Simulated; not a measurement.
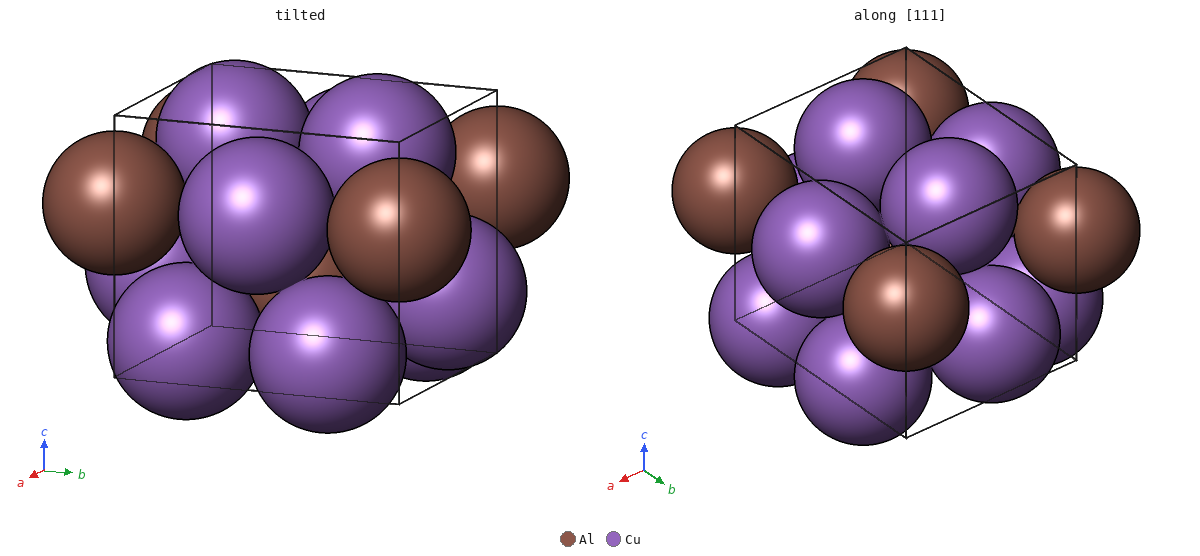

View slightly off an axis and along [111], drawn as a space-filling model. The conventional unit cell is drawn as a box. Cell: a = 4.187 Å, b = 5.139 Å, c = 4.478 Å, α = 90.00°, β = 90.00°, γ = 90.00°.

What can be read from this drawing?

- The formula is AlCu3.
- Space group Pmmn (No. 59), lattice primitive orthorhombic.
- Atoms per cell: 8 (2 Al, 6 Cu).
- Al is surrounded by twelve Cu in an anticuboctahedral arrangement at about 2.6 Å. About every Cu there are eight Cu and four Al in an anticuboctahedral arrangement (about 2.6 Å to Cu, 2.6 Å to Al).

Provenance: a structure listed in the Materials Project. The picture shows the end point of a geometry optimisation with the program, DFT r2SCAN, scalar-relativistic, plane waves, PAW.

Cost: the r2SCAN cell relaxation behind this (8 atoms in its input) needed 6.6 min (wall time) on 4 threads of AMD EPYC 7R43 (Zen 3), with a peak memory of 1.4 GiB. The host was shared, and the program was a development build.
